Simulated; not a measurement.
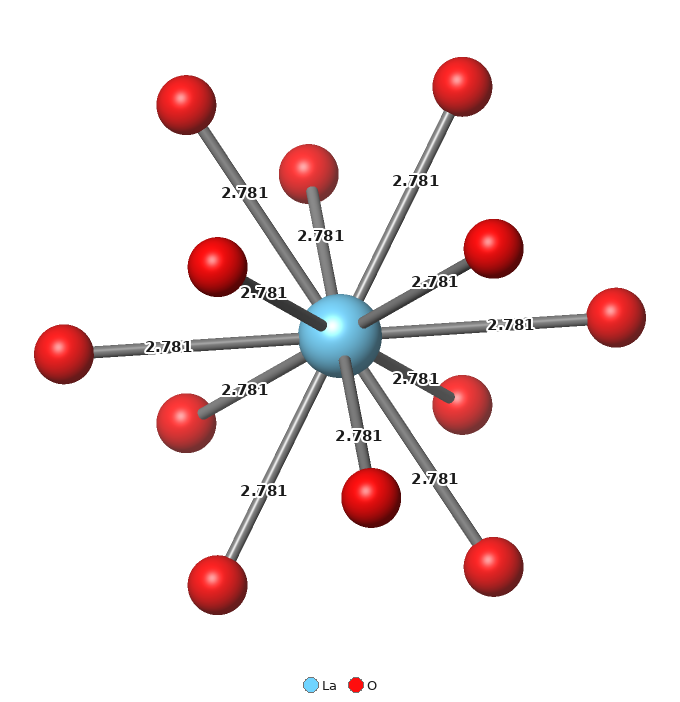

The surroundings of site La1 (at 0.000, 0.000, 0.000) in LaTiO3 (Pm-3m, No. 221), with bond lengths in Å.

The cell is taken from the end point of a relaxation with the program, DFT, PAW plane waves, r2scan.

```yaml
crystal:
  lattice:
    - [3.93269, 0.00000, 0.00000]
    - [0.00000, 3.93269, 0.00000]
    - [0.00000, 0.00000, 3.93269]
  atoms:
    - { symbol: O, position: [0.50000, 0.50000, 0.00000] }
    - { symbol: O, position: [0.00000, 0.50000, 0.50000] }
    - { symbol: O, position: [0.50000, 0.00000, 0.50000] }
    - { symbol: Ti, position: [0.50000, 0.50000, 0.50000] }
    - { symbol: La, position: [0.00000, 0.00000, 0.00000] }
```

Bond valence s = exp((R0 − d)/b), R0 fitted to published crystal structures with b = 0.37 Å; R0 in Å: La3+–O 2.164.

**Calculate the bond-valence sum of La1 from the bonds drawn.**

12 × 0.189 = 2.26 v.u., against a formal valence of 3: underbonded (bonds long for this ion) by 0.74.

Further R0 (Å): Ti3+–O 1.778.

**And over the whole structure?**

```json
{"site": "O1", "x, y, z": "0.500, 0.500, 0.000", "formal valence": "−2", "bond-valence sum": "1.97", "difference": "-0.03"}
{"site": "Ti1", "x, y, z": "0.500, 0.500, 0.500", "formal valence": "+3", "bond-valence sum": "3.63", "difference": "0.63"}
{"site": "La1", "x, y, z": "0.000, 0.000, 0.000", "formal valence": "+3", "bond-valence sum": "2.28", "difference": "-0.72"}
```

These sums include all anions within 5 Å. The global instability index (root mean square of the differences over all atoms) is 0.43 v.u.: above 0.2, which by the usual rule of thumb marks a strained structure, or a parameter that doesn't suit the bond.

Cost: the run behind this (5 atoms in its input) took 46 s of wall time on 2 threads of Intel Xeon Platinum 8488C (Sapphire Rapids), with a peak memory of 0.62 GiB. The command was `dft run input.yaml --threads 2 --pin off --max-ram 3584MiB --backend cpu --events-out ev --progress --plain --runs-dir out`. The host was shared, so the time is rough. The program was a development build.
